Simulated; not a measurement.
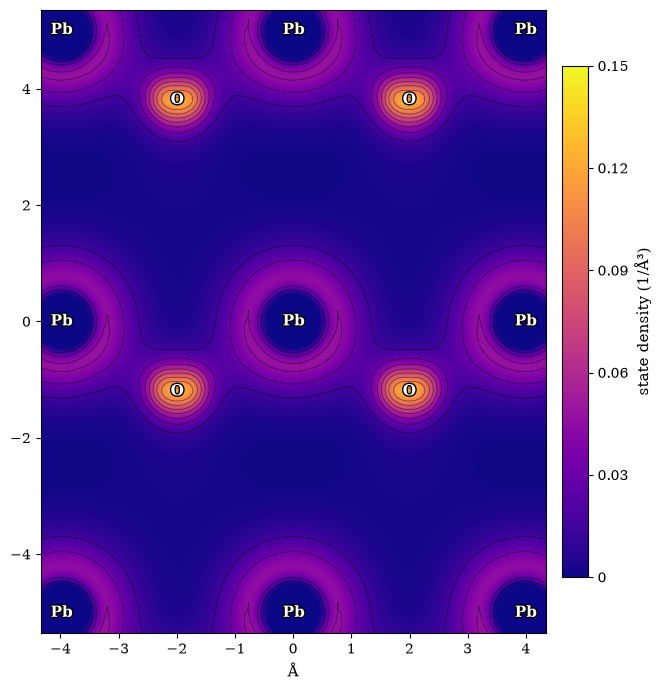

*PbO. Density of the Kohn–Sham states from −8.6 to −5.7 eV about the valence-band maximum (the lower third of the upper valence band), scaled to one electron a cell: a map on the (100) plane of the conventional cell.*

Space group P4/nmm; the calculation finds a residual pressure of about 3 GPa at this fixed cell. Spin-orbit coupling, left out here, splits and shifts the levels of such heavy elements, by tenths of an eV up to several eV.

Theory: DFT PBE, scalar-relativistic, plane waves, PAW.

In a PAW calculation such maps are meaningful between the atoms, not at the nuclei.

```yaml
crystal:
  lattice:
    - [3.99000, 0.00000, 0.00000]
    - [0.00000, 3.99000, 0.00000]
    - [0.00000, 0.00000, 5.01000]
  atoms:
    - { symbol: Pb, position: [0.00000, 0.50000, 0.24000] }
    - { symbol: Pb, position: [0.50000, 0.00000, 0.76000] }
    - { symbol: O, position: [0.00000, 0.00000, 0.00000] }
    - { symbol: O, position: [0.50000, 0.50000, 0.00000] }
```

Describe these states.

Answer. Löwdin projections on the PAW files' atomic orbitals give Pb 6s (65 %) and O 2p (25 %). In space (atomic cells sized by Bader volumes) the density divides as Pb about 70 % and O about 30 %.

Cost: of two timed runs behind this (inputs of 4 atoms), the shorter took 7.8 s of wall time and the longer 35 s, on one thread of Arm Neoverse V1. Launch command: `dft run input.yaml --threads 1 --pin off --max-ram 2560MiB --backend cpu --events-out ev --progress --plain --runs-dir out`. The hosts were shared, so the times are rough. The program was a development build.
